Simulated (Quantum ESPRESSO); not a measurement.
System: simple cubic Sb, space group Pm-3m, 1 atom in the cell. The cell is scaled at fixed shape and fractional positions; at the middle volume, cubic a = 3.160 Å. Quantum ESPRESSO 7.5; PBEsol, GBRV 1.5 PBEsol, no spin polarisation, no spin-orbit coupling, 8×8×8 k mesh, 612 eV cutoff, Fermi-Dirac smearing of 0.05 eV.

It is a metal. At 31.55 Å³/atom some levels near the Fermi level are M single above at +2.40 eV, R triple below at −1.44 eV and M double below at −3.23 eV (named by k point, degeneracy and side).

Question: How does each level move against the Fermi level from 29.66 Å³/atom to 33.45 Å³/atom?

Answer: M single above goes from +2.18 to +2.59 eV, R triple below goes from −1.55 to −1.34 eV and M double below goes from −3.50 to −3.00 eV.

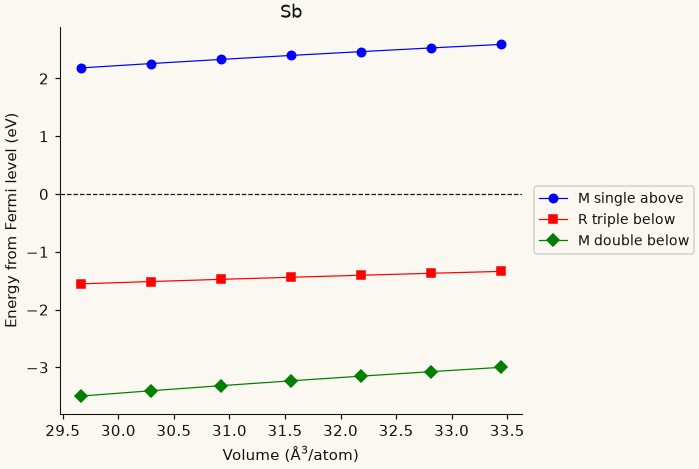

Levels at named k points against volume, from the Fermi level of each run. Each is named by its point, its degeneracy (spin aside) and its side of the Fermi level at the middle volume, where it is the nearest level on that side.

| volume | M single above (eV) | R triple below (eV) | M double below (eV) |
| --- | --- | --- | --- |
| 29.66 Å³/atom | 2.18 | −1.55 | −3.50 |
| 30.29 Å³/atom | 2.26 | −1.51 | −3.40 |
| 30.92 Å³/atom | 2.33 | −1.48 | −3.32 |
| 31.55 Å³/atom | 2.40 | −1.44 | −3.23 |
| 32.19 Å³/atom | 2.46 | −1.41 | −3.15 |
| 32.82 Å³/atom | 2.53 | −1.37 | −3.07 |
| 33.45 Å³/atom | 2.59 | −1.34 | −3.00 |

Spin-orbit coupling is left out, which matters for Sb. The k mesh is thin for a metal, so its Fermi level is uncertain. This isn't the form of Sb at room conditions, which is rhombohedral. The Fermi level is that of this mesh and smearing. The pressure runs from −2 to −7 GPa along the series.

Run times: 7 timed runs behind this (PBEsol single point) needed 3.5 to 5.8 s of wall time each (median 4 s), on 2 MPI ranks of Arm Neoverse V2. The hosts were shared with other jobs, which can slow a run.
